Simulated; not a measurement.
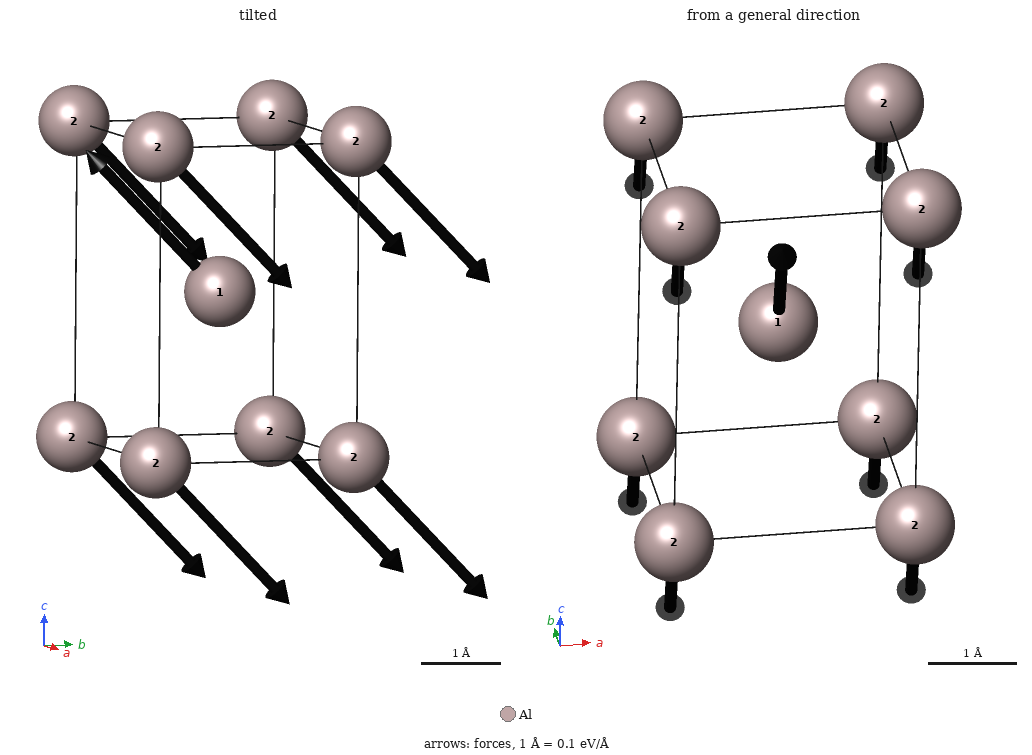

A spheres-only rendering, viewed slightly off an axis and from a general direction. The parallelepiped is the simulation cell. The arrows are the computed forces on the atoms.

System: Al. Theory: DFT PBE, scalar-relativistic, plane waves, PAW. Numerical settings: wavefunction cutoff 420 eV, 12×12×8 k-points, Gaussian smearing of 0.15 eV, no spin polarisation.

**Has this structure been optimised to equilibrium?**

No. The atoms still feel forces of up to about 0.22 eV/Å, far above a usual threshold of 0.01 to 0.03 eV/Å.

**Which atom has the biggest force on it?**

Al1 and Al2, about 0.22 eV/Å.

The initial geometry was a structure as deposited in the Crystallography Open Database. The cell was then strained or its atoms displaced on purpose. A calculation with the program used it as input.

The PBE single point behind this (2 atoms in its input) took 7.2 s of wall time on one thread of Arm Neoverse V1, with a peak memory of 0.4 GiB. The host was shared, so the time is rough. The program was a development build.
